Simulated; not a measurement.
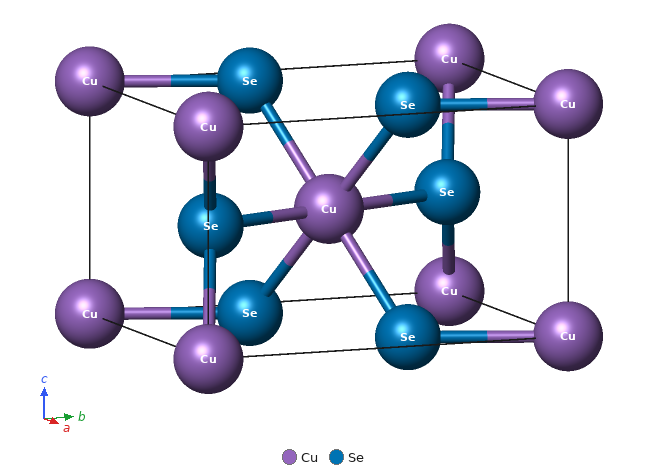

The crystal in a ball-and-stick representation, seen slightly off an axis. The wireframe shows the simulation cell.

```
CELL_PARAMETERS angstrom
5.06976 0.00000 0.00000
0.00000 6.25101 0.00000
0.00000 0.00000 3.78717
ATOMIC_POSITIONS crystal
Cu 0.00000 0.00000 0.00000
Cu 0.50000 0.50000 0.50000
Se 0.17600 0.38700 0.00000
Se 0.82400 0.61300 0.00000
Se 0.67600 0.11300 0.50000
Se 0.32400 0.88700 0.50000
```

Level of theory and settings: unnamed code, DFT, PAW plane waves, PBE+U, spin-orbit, E_cut = 420 eV, k-point mesh 4×4×6, Fermi-Dirac smearing of 0.1 eV, U_eff = 2.16 eV on Cu d, spinor wavefunctions.

Q: Predict the Bader charges.

A: Cu +0.40 e; Se -0.20 e.

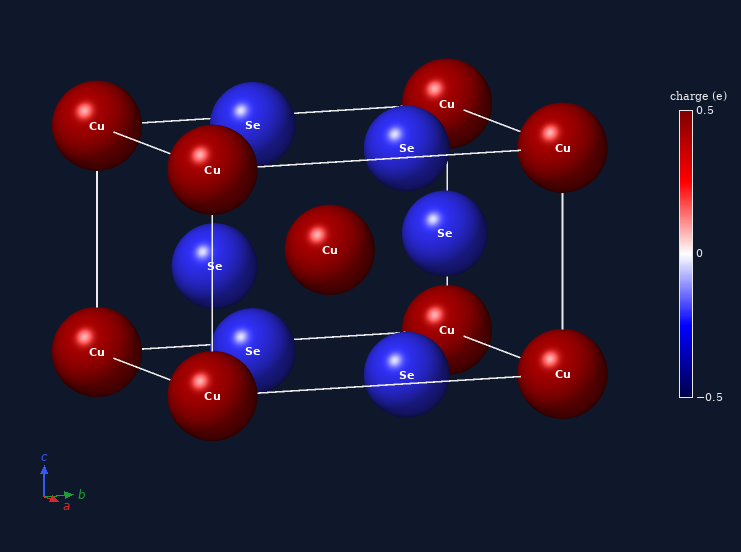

The atoms coloured by those charges.

Shown is a structure as deposited in the Crystallography Open Database, scaled to 98.1 % of the listed volume, as it stood before any relaxation. A calculation with the program used it as input.

At this level of theory the cell isn't at rest (force components up to 0.8 eV/Å), so its distances can differ from those at equilibrium, the more so the softer the solid.

Time and hardware: the run behind this (6 atoms in its input) took 3.9 min of wall time on 2 threads (processor not recorded). The program was a development build.
